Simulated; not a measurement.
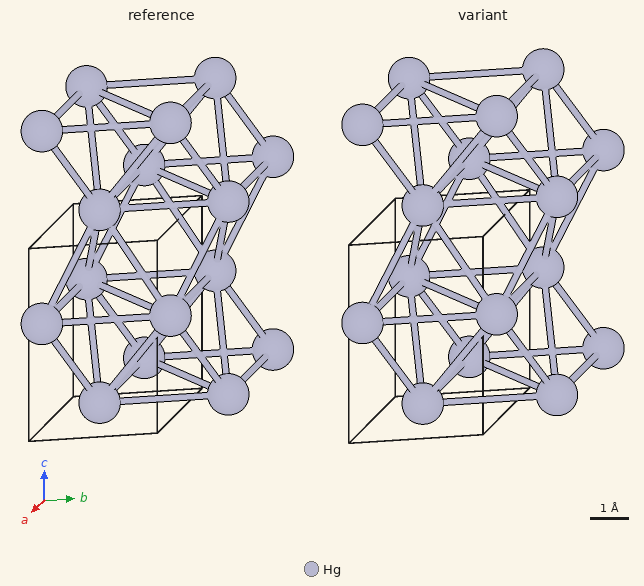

Left: a symmetric starting cell of Hg. Right: the same structure after one change, at the same scale. Style: ball-and-stick. Shown: the cell of the calculation, repeated 2 × 2 × 2 with one cell outlined, from a free direction.

Level of theory: DFT PBEsol, scalar-relativistic, plane waves, PAW. (plane-wave cutoff 420 eV; k-point mesh 12 × 12 × 8; occupations gaussian; smearing width 0.05 eV; no spin polarisation)

**What was changed?**

The cell is strained by +2.8 % along c and +4.3 % across it (volume +11.8 %), the atoms keeping their fractional coordinates. No relaxation follows. The starting cell wasn't computed here and needn't be at equilibrium, so the pressure needn't be due to the change alone.

**What does the change do?**

The pressure is −2.8 GPa (not all of it need come from the change, since the unchanged cell can be under pressure at this level too). The principal stresses (compression positive) are −3.0 GPa along c and −2.7 GPa across it. All forces vanish by symmetry. Near-neighbour distances before and after: Hg–Hg 3.462 → 3.610 Å, Hg–Hg 3.395 → 3.507 Å. The space group stays P6_3/mmc (No. 194).

Run time: the PBEsol single point behind this (2 atoms in its input) took 12 s on one thread (processor not recorded). Command: `dft run input.yaml --threads 1 --pin off --max-ram 1331MiB --backend cpu --events-out ev --progress --plain --runs-dir out`. The program was a development build.
